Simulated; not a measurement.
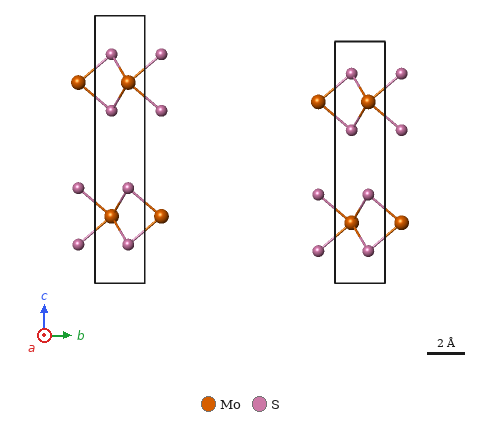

Two geometries of crystalline MoS₂ (set up in P6_3/mmc), drawn at one scale. One is the start of a relaxation, the other its converged end. A ball-and-stick model of the cell of the calculation, seen along the a axis.

Level of theory: DFT PBE, scalar-relativistic, plane waves, PAW. Settings: plane-wave cutoff 420 eV; k-point mesh 12 × 12 × 2; occupations gaussian; smearing width 0.02 eV; no spin polarisation; cell and atoms relaxed; force threshold 0.005 eV/Å; at most 80 steps.

Which of the two is the end point?

Answer. The left one is the relaxed one. The largest moves relative to the cell, 0.17 Å, are those of S atoms. Mo stays in place. The volume changes by +10.2 %, with a = b 3.192 → 3.185 Å (−0.2 %), c 13.378 → 14.808 Å (+10.7 %). Among the contacts that change: Mo–S 2.417 → 2.413 Å. The space group stays P6_3/mmc (No. 194). Over 8 accepted moves (10 points after the start) the energy falls by 14.9 meV per cell of the calculation. The largest force component goes from 0.093 to 0.0015 eV/Å. Pressure: −0.54 GPa at the start and 0.00 GPa at the end. The SCF was repeated twice at an unchanged geometry on a basis and grid sized afresh for the cell, which shifted the energy by 1.5 meV per cell of the calculation at most.

Limits of the set-up: without a dispersion correction the spacing of layers or molecules that only dispersion holds together is unreliable.

A run of the PBE cell relaxation behind this (6 atoms in its input) took 1.7 min on one thread of Intel Xeon Platinum 8259CL (Skylake/Cascade Lake), with a peak memory of 0.52 GiB. Command: `dft run input.yaml --threads 1 --pin off --max-ram 2560MiB --backend cpu --events-out ev --progress --plain --runs-dir out`. The host was shared, and the program was a development build.
